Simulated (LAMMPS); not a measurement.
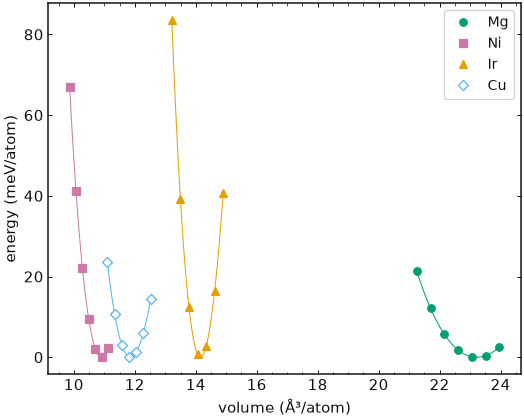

Computed with LAMMPS 22 Jul 2025 update 4: interatomic potential or force field; energies at scaled volumes of the given cell, shape and fractions fixed unless a setting frees them, counted from the fit's minimum, third-order Birch-Murnaghan fit.

```csv
setting,value
method,MEAM
potentials,library.meam
```

Caption: Energy against volume, with one curve for each element, for Cu, Ir, Mg and Ni (all in space group Fm-3m (No. 225)).

The fitted equilibrium volumes, smallest first, are Ni 10.904, Cu 11.860, Ir 14.156, Mg 23.207 Å³/atom. The fitted bulk moduli, smallest first, are Mg 35.2, Cu 138.4, Ni 181.1, Ir 370.6 GPa.

Time and hardware: 4 timed runs behind this needed 0.09 to 0.12 s of wall time each, on one thread of Arm Neoverse N1 or Arm Neoverse V1. Launch command: `lmp -in in.lammps -log none -nocite`. The hosts were shared, so the times are rough.
